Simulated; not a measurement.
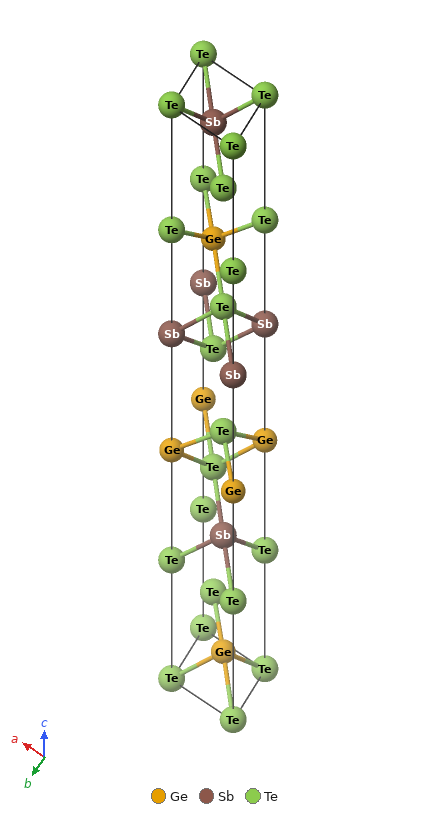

The figure gives a ball-and-stick picture of the atoms, viewed from a general direction. The frame is the conventional unit cell; atoms at its boundary are shown with their periodic copies.

What can be read from this drawing?

- Chemical formula GeSbTe3.
- The symmetry is that of R3m (No. 160), on a rhombohedral (trigonal R) lattice.
- Cell content 3 Ge, 3 Sb, 9 Te; Z = 3.
- Ge is linked to six Te in a distorted octahedral arrangement. Sb is linked to six Te in a distorted octahedral arrangement. Te takes three kinds of site: 3a with three Ge and three Sb in a distorted octahedral arrangement; 3a with three Sb in a trigonal pyramidal arrangement; 3a with three Ge in a trigonal pyramidal arrangement.
- The contacts within bonding distance build GeSbTe3 layers parallel to (001).

The cell started as a structure listed in the Materials Project. Earlier steps of the study may have refined or changed the cell and positions. It was run through an electronic-structure code as a DFT input.

Timing: a run of the PBEsol single point behind this (5 atoms in its input) took 33 s on one thread of AMD EPYC 9R45 (Zen 5), with a peak memory of 1.1 GiB. The host was shared, so the time is rough. The program was a development build.
